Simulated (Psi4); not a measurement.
# CHF3 (trifluoromethane) at PBE0/def2-SVPD

What is the energy change on altering one bond length of CHF3 (trifluoromethane) at PBE0/def2-SVPD? The job is set up through a Python script.

Program for the calculation: Psi4 1.11.

3 further runs of the same task are left out: 3 set aside as unsound or not needed.

**Experimental background.**

From NIST CCCBDB, for the gas: dipole moment 1.65 D.

The results are compared with them further down.

### 1 Starting point

CHF3: 5 atoms, total charge 0, spin state singlet. As SMILES, `FC(F)F`. The coordinates come from a PBE0-D4/def2-TZVP relaxation.

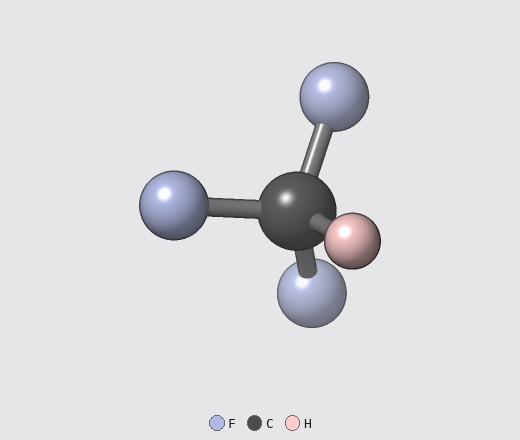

Viewed from a chosen angle; fluorine light blue, carbon dark grey, hydrogen pink.

### 2 A single-point energy at PBE0/def2-SVPD

Input file chf3.xyz:

```xyz
5
CHF3
F     -0.668650    -0.329700     1.079190
C      0.019500     0.056360     0.006820
F      1.047350    -0.773770    -0.157470
F     -0.772570    -0.035090    -1.059420
H      0.374370     1.082210     0.130870
```

Input file job.py:

```python
import psi4

psi4.set_memory('2200 MB')
psi4.set_num_threads(1)
psi4.set_output_file('output.dat', False)

with open('chf3.xyz') as f:
    atoms = ''.join(f.readlines()[2:])
mol = psi4.geometry('0 1\n' + atoms + 'symmetry c1\nno_reorient\nno_com')

options = {'reference': 'rks', 'puream': True, 'e_convergence': 1e-09, 'd_convergence': 1e-08, 'scf_type': 'pk', 'dft_radial_points': 99, 'dft_spherical_points': 590}
psi4.set_options(options)

e_tot, wfn = psi4.energy("pbe0/def2-SVPD", return_wfn=True)
psi4.oeprop(wfn, "LOWDIN_CHARGES", "WIBERG_LOWDIN_INDICES", "MULLIKEN_CHARGES", title="PBE0")
print('E =', round(e_tot, 9))
```

Run with:

```
python job.py
```

output.dat:

```text
[...]
  Running in c1 symmetry.
[...]
  Nuclear repulsion =  133.952934315841162
[...]
  Multiplicity = 1
[...]
  Nalpha       = 17
  Nbeta        = 17
[...]
    Number of basis functions: 97
[...]
   @RKS iter   1:  -337.62396333568518   -1.29553e-01   4.39983e-03 ADIIS/DIIS
[...]
   @RKS iter  10:  -337.67937590581010   -1.02318e-12   2.59096e-09 DIIS
[...]
    Orbital Energies [Eh]
    ---------------------
    Doubly Occupied:
       1A    -24.829953     2A    -24.829943     3A    -24.829941
       4A    -10.495971     5A     -1.354191     6A     -1.260456
       7A     -1.260453     8A     -0.747843     9A     -0.642544
      10A     -0.630750    11A     -0.630749    12A     -0.505937
      13A     -0.505936    14A     -0.468752    15A     -0.468751
      16A     -0.446061    17A     -0.423637
[...]
  @RKS Final Energy:  -337.67937590581010
   => Energetics <=
    Nuclear Repulsion Energy =            133.9529343158411621
    One-Electron Energy =                -734.7272106906319777
    Two-Electron Energy =                 290.9931240584425041
    DFT Exchange-Correlation Energy =     -27.8982235894617894
    Empirical Dispersion Energy =           0.0000000000000000
    VV10 Nonlocal Energy =                  0.0000000000000000
    Total Energy =                       -337.6793759058101045
[...]
 Multipole Moments:
 ------------------------------------------------------------------------------------
     Multipole            Electronic (a.u.)      Nuclear  (a.u.)        Total (a.u.)
 ------------------------------------------------------------------------------------
 L = 1.  Multiply by 2.5417464519 to convert [e a0] to [Debye]
 Dipole X            :          5.9765108           -5.7702031            0.2063077
 Dipole Y            :         17.2763411          -16.6799889            0.5963522
 Dipole Z            :          2.0894439           -2.0173015            0.0721424
 Magnitude           :                                                    0.6351404
[...]
  Mulliken Charges: (a.u.)
   Center  Symbol    Alpha    Beta     Spin     Total
       1     F     4.69790  4.69790  0.00000 -0.39580
       2     C     2.28787  2.28787  0.00000  1.42427
       3     F     4.69790  4.69790  0.00000 -0.39580
       4     F     4.69791  4.69791  0.00000 -0.39581
       5     H     0.61843  0.61843  0.00000 -0.23685
   Total alpha = 17.00000, Total beta = 17.00000, Total charge =  0.00000
  Lowdin Charges: (a.u.)
   Center  Symbol    Alpha    Beta     Spin     Total
       1     F     4.54503  4.54503  0.00000 -0.09006
[...]
```

On the terminal:

```text
E = -337.679375906
```

Wall time 12 s (1 thread of Intel Xeon Platinum 8375C at 2.90GHz (Ice Lake), shared host); peak memory 1.1 GiB.

### 3 The distorted shape at the same level

Input file calc.py:

```python
import psi4

psi4.set_memory(2200000000)
psi4.set_num_threads(1)
psi4.set_output_file('output.dat', False)

mol = psi4.geometry("""
0 1
F     -2.06827312    -2.94927289     1.75807646
C     -0.76785809    -2.21972522    -0.26840914
F      1.17449691    -3.78844357    -0.57887224
F     -2.26465346    -2.39254067    -2.28331072
H      0.70745677     2.04508051     0.24730846
units au
symmetry c1
no_reorient
no_com
""")

psi4.set_options({
    'reference': 'rks',
    'puream': True,
    'e_convergence': 1e-09,
    'd_convergence': 1e-08,
    'scf_type': 'pk',
    'dft_radial_points': 99,
    'dft_spherical_points': 590,
})

result, w = psi4.energy('pbe0/def2-SVPD', molecule=mol, return_wfn=True)
psi4.oeprop(w, 'MAYER_INDICES', 'DIPOLE', 'QUADRUPOLE', title='PBE0')
print(f'total energy {result:.8f} hartree = {result * 27.211386:.5f} eV')
for k, v in sorted(psi4.core.scalar_variables().items()):
    print(f'{k:45s} {v:18.10f}')
```

Run with:

```
python calc.py
```

output.dat:

```text
[...]
  Running in c1 symmetry.
[...]
  Nuclear repulsion =  129.774981817887976
[...]
  Multiplicity = 1
[...]
  Nalpha       = 17
  Nbeta        = 17
[...]
    Number of basis functions: 97
[...]
   @RKS iter   1:  -337.42417020195950   -1.94007e-01   4.63414e-03 DIIS/ADIIS
[...]
   @RKS iter  11:  -337.49507239935247   -7.33280e-12   1.17881e-09 DIIS
[...]
    Orbital Energies [Eh]
    ---------------------
    Doubly Occupied:
       1A    -24.858351     2A    -24.858340     3A    -24.858337
       4A    -10.540822     5A     -1.374040     6A     -1.281816
       7A     -1.281812     8A     -0.745715     9A     -0.650338
      10A     -0.650337    11A     -0.602722    12A     -0.525400
      13A     -0.525398    14A     -0.488333    15A     -0.488332
      16A     -0.467379    17A     -0.305369
[...]
  @RKS Final Energy:  -337.49507239935247
   => Energetics <=
    Nuclear Repulsion Energy =            129.7749818178879764
    One-Electron Energy =                -725.7871315544572326
    Two-Electron Energy =                 286.2322271528979059
    DFT Exchange-Correlation Energy =     -27.7151498156811584
    Empirical Dispersion Energy =           0.0000000000000000
    VV10 Nonlocal Energy =                  0.0000000000000000
    Total Energy =                       -337.4950723993524662
[...]
 Multipole Moments:
 ------------------------------------------------------------------------------------
     Multipole            Electronic (a.u.)      Nuclear  (a.u.)        Total (a.u.)
 ------------------------------------------------------------------------------------
 L = 1.  Multiply by 2.5417464519 to convert [e a0] to [Debye]
 Dipole X            :         32.3891471          -32.3255588            0.0635883
 Dipole Y            :         93.6293883          -93.4455850            0.1838033
 Dipole Z            :         11.3223505          -11.3001049            0.0222456
 Magnitude           :                                                    0.1957601
 L = 2.  Multiply by 1.3450342976 to convert [e a0^2] to [Debye ang]
 Quadrupole XX       :       -117.8418586          101.1107992          -16.7310593
 Quadrupole XY       :        -75.0151625           75.2913686            0.2762061
[...]
```

The script printed:

```text
total energy -337.49507240 hartree = -9183.70869 eV
CURRENT ENERGY                                   -337.4950723994
CURRENT REFERENCE ENERGY                         -337.4950723994
DD SOLVATION ENERGY                                 0.0000000000
DFT FUNCTIONAL TOTAL ENERGY                      -337.4950723994
DFT TOTAL ENERGY                                 -337.4950723994
DFT VV10 ENERGY                                     0.0000000000
DFT XC ENERGY                                     -27.7151498157
GRID ELECTRONS ALPHA                               17.0000001835
GRID ELECTRONS BETA                                17.0000001835
GRID ELECTRONS TOTAL                               34.0000003670
NUCLEAR REPULSION ENERGY                          129.7749818179
ONE-ELECTRON ENERGY                              -725.7871315545
PCM POLARIZATION ENERGY                             0.0000000000
PE ENERGY                                           0.0000000000
SCF ITERATION ENERGY                             -337.4950723994
SCF ITERATIONS                                     11.0000000000
SCF TOTAL ENERGY                                 -337.4950723994
TWO-ELECTRON ENERGY                               286.2322271529
XC GRID RADIAL POINTS                              99.0000000000
XC GRID SPHERICAL POINTS                          590.0000000000
XC GRID TOTAL POINTS                           284570.0000000000
```

It took 12 s on 1 thread of Intel Xeon Platinum 8375C at 2.90GHz (Ice Lake), shared host; peak memory 1.1 GiB.

### 4 What came out

At PBE0/def2-SVPD:

| quantity | value |
| --- | --- |
| first shape: total energy | -337.67938 Eh |
| first shape: dipole moment | 1.61 D |
| first shape: HOMO energy | -11.53 eV |
| first shape: LUMO energy | 0.81 eV |
| first shape: HOMO–LUMO gap | 12.34 eV |
| distorted shape: total energy | -337.49507 Eh |
| distorted shape: dipole moment | 0.50 D |
| distorted shape: HOMO energy | -8.31 eV |
| distorted shape: LUMO energy | -4.27 eV |
| distorted shape: HOMO–LUMO gap | 4.04 eV |
| energy change with the C2–H5 bond stretched from 1.093 to 2.404 Å | 5.015 eV |

With the C2–H5 bond stretched from 1.093 to 2.404 Å the energy rises by 5.02 eV (484 kJ/mol). The first shape isn't relaxed at this level, so the change isn't measured from a minimum. A restricted reference can't describe the breaking bond well at this length. The measured dipole moment is 1.65 D (NIST CCCBDB); the computed value is 0.04 D (2.2 %) too low.
